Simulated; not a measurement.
**SiO$_{2}$: density, localisation and related maps**

```cif
data_structure
_symmetry_space_group_name_H-M 'P 1'
_symmetry_Int_Tables_number 1
_cell_length_a 4.9816
_cell_length_b 4.9816
_cell_length_c 6.9205
_cell_angle_alpha 90.000
_cell_angle_beta 90.000
_cell_angle_gamma 90.000
_cell_volume 171.74
loop_
_atom_site_label
_atom_site_type_symbol
_atom_site_fract_x
_atom_site_fract_y
_atom_site_fract_z
_atom_site_occupancy
Si1 Si 0.80219 0.80219 0.50000 1
Si2 Si 0.69781 0.30219 0.25000 1
Si3 Si 0.30219 0.69781 0.75000 1
Si4 Si 0.19781 0.19781 0.00000 1
O1 O 0.76172 0.10872 0.43115 1
O2 O 0.89128 0.23828 0.06885 1
O3 O 0.10872 0.76172 0.56885 1
O4 O 0.26172 0.39128 0.81885 1
O5 O 0.23828 0.89128 0.93115 1
O6 O 0.73828 0.60872 0.31885 1
O7 O 0.39128 0.26172 0.18115 1
O8 O 0.60872 0.73828 0.68115 1
```

Space group P4₃2₁2; a structure from a database of computed crystals, not necessarily the ambient phase.

These are results of an electronic-structure code, Kohn-Sham DFT of a periodic cell, r2SCAN, built-in PAW, not measurements.

Core electrons are frozen (PAW), and the valence fields are smoothed inside the atomic spheres.

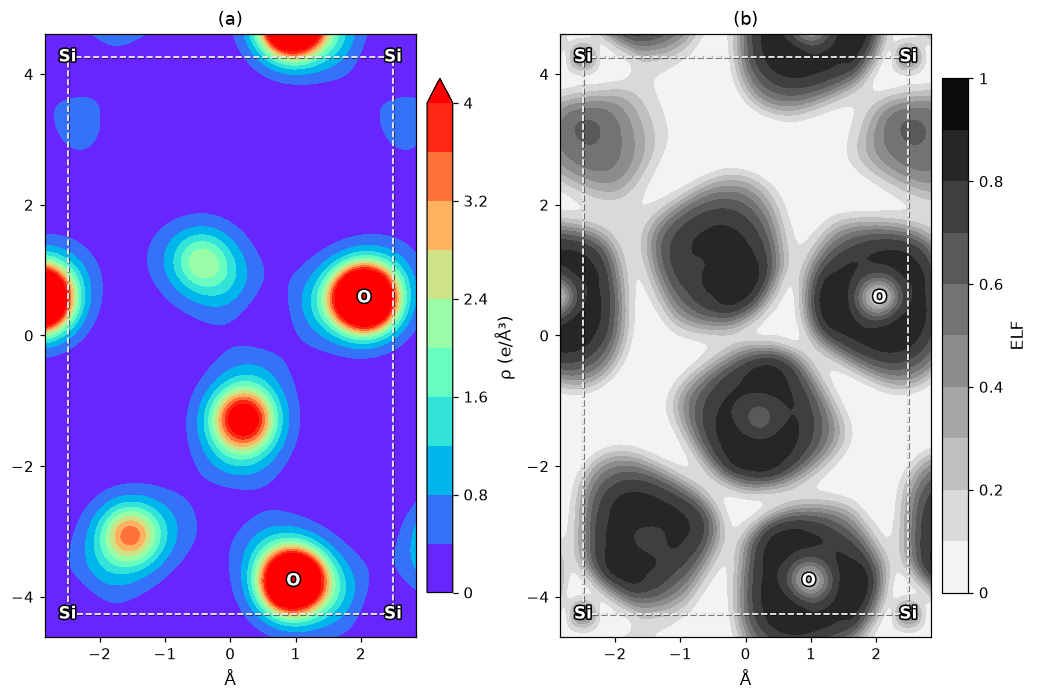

Figure 1. (a) valence pseudo-density; (b) electron localisation function on the (101) plane of the conventional cell.

Question: What do the fields say about this system?

Answer:
- The section cuts through Si and O sites.
- Atoms just off the plane (Si, 0.4 Å away and O, 0.4 Å away) can leave unmarked features too.
- Si–O (1.61 Å): the density is about 1.3 e/Å³ at the midpoint; the ELF peaks at about 0.85 between the atoms (a short, strongly polar bond).
- Between the atoms the lowest density in this plane is 0.007 e/Å³.
- The ELF also peaks beside O, away from the bonds: lone-pair regions.

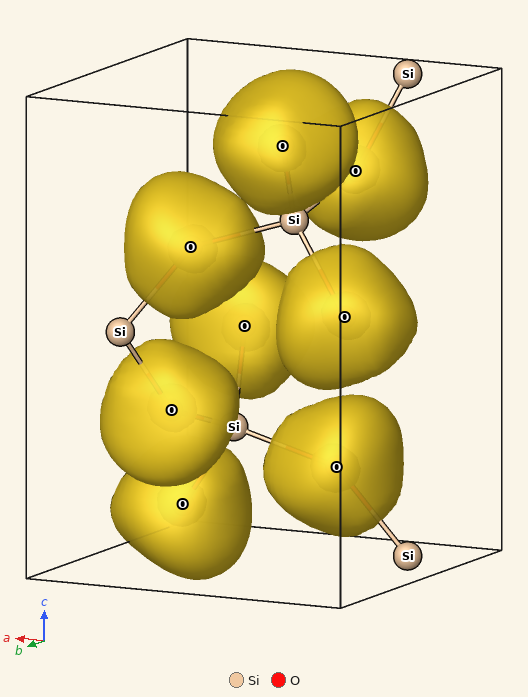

Figure 2. Isosurface of the electron localisation function at 0.65 (yellow), seen at an oblique angle. Only the valence region is drawn (cores and ρ < 0.01 e/Å³ removed). Sticks mark near contacts.

Question: Where are the electrons localised?

Answer: The surface consists of eight regions on O in which the atom's valence shell and bonds are merged, counted in one cell of 12 atoms. Regions shared between cells count once.

Question: Does the calculation make it a metal, or give it a gap?

Answer: It is gapped, with a Kohn–Sham gap of 6.3 eV on the k-point mesh, an upper bound to the gap of this method.

Cost: the r2SCAN cell relaxation behind this (12 atoms in its input) took 31 s of wall time on 4 threads of Intel Xeon 6975P-C (Granite Rapids), with a peak memory of 0.98 GiB. Launch command: `dft run input.yaml --threads 4 --pin off --max-ram 11264MiB --backend cpu --events-out ev --progress --plain --runs-dir out`. The host was shared, so the time is rough. The program was a development build.
